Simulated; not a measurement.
# GaSb: what the fields show

The calculation's input:

```
crystal:
  lattice:
    - [0.0, 3.059, 3.059]
    - [3.059, 0.0, 3.059]
    - [3.059, 3.059, 0.0]
  atoms:
    - { symbol: Sb, position: [0.75, 0.75, 0.75] }
    - { symbol: Ga, position: [0.0, 0.0, 0.0] }
hamiltonian:
  xc: { exchange: pbe, correlation: pbe, exx: { coeff: 0.25, omega: 0.3 } }
  pseudopotentials: { kind: paw }
kpoints:
  mp_grid: { grid: [4, 4, 4] }
  band_path:
    path:
      - [[0.0, 0.0, 0.0], [0.5, 0.0, 0.5], [0.5, 0.25, 0.75], [0.375, 0.375, 0.75], [0.0, 0.0, 0.0], [0.5, 0.5, 0.5], [0.625, 0.25, 0.625], [0.5, 0.25, 0.75], [0.5, 0.5, 0.5], [0.375, 0.375, 0.75]]
      - [[0.625, 0.25, 0.625], [0.5, 0.0, 0.5]]
    npoints: 4
scf:
  occupations: { method: fermi_dirac, width: 0.05 }
  n_extra_bands: 6
output:
  forces: true
  stress: true
  eigenvalues: true
  fatbands: false
  write_density: true
  write_potential: true
  elf: true
  volumetric_format: npy
```

Launched as:

```sh
dft run input.yaml --threads 2 --pin off --max-ram 5632MiB --backend cpu --events-out ev --progress --plain --runs-dir out
```

Below, planes, directions and counts refer to the conventional cell (a = 6.12 Å, b = 6.12 Å, c = 6.12 Å, α = 90.00°, β = 90.00°, γ = 90.00°).

Space group F-43m.

Theory: Kohn-Sham DFT of a periodic cell, HSE03, built-in PAW.

In a PAW calculation such maps are meaningful between the atoms, not at the nuclei.

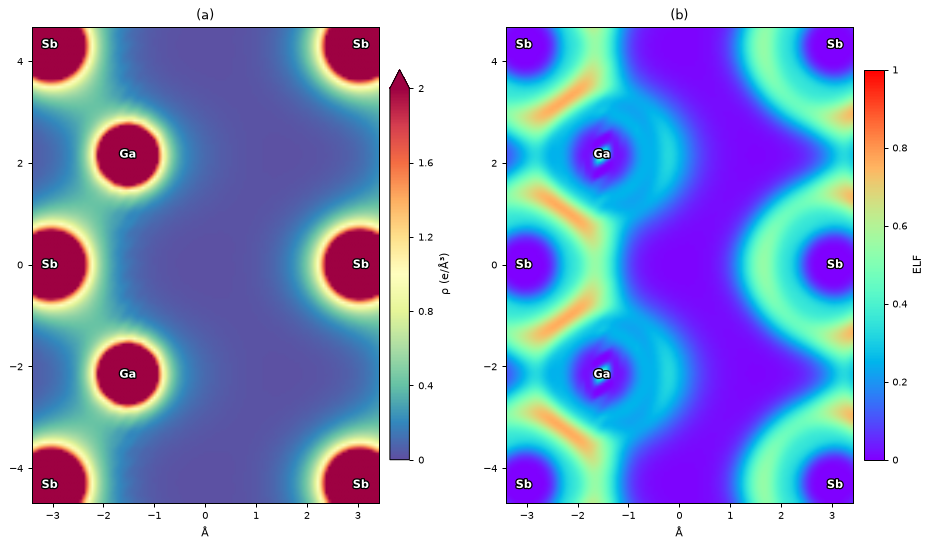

Figure 1. (a) valence electron density; (b) ELF on the (110) plane of the conventional cell.

Q: Describe what can be read from this map.

A: The plane passes through Sb and Ga nuclei. Ga–Sb (2.65 Å): the density is about 0.43 e/Å³ at the midpoint; the ELF peaks at about 0.75 between the atoms, as expected for a covalent bond. Between the atoms the lowest density in this plane is 0.01 e/Å³. The features right at Ga lie inside the PAW spheres, where the map follows smoothed inner orbitals and isn't to be read closely.

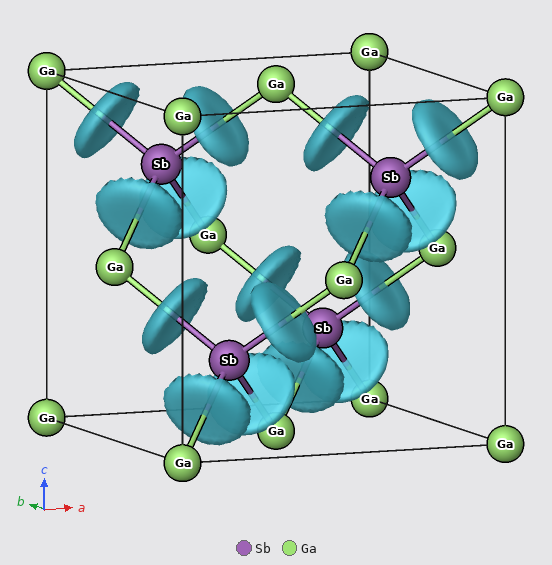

Figure 2. Isosurface of the ELF at 0.65 (cyan), seen slightly off an axis. Only the valence region is drawn (cores and ρ < 0.01 e/Å³ removed). Sticks mark near contacts.

Q: What do the ELF domains correspond to?

A: The surface consists of 16 regions between bonded Ga–Sb atoms (shared pairs), counted in one cell of 8 atoms. Any copies at cell faces, edges or corners count once.

Q: Does the calculation make it a metal, or give it a gap?

A: It is gapped, with a Kohn–Sham gap of 0.72 eV at the computed k-points, an upper bound to the gap of this method.

The HSE03 band structure behind this (2 atoms in its input) took 3.3 min on 2 threads of Intel Xeon at 2.7 GHz, with a peak memory of 0.82 GiB. The host was shared, so the time is rough. The program was a development build.
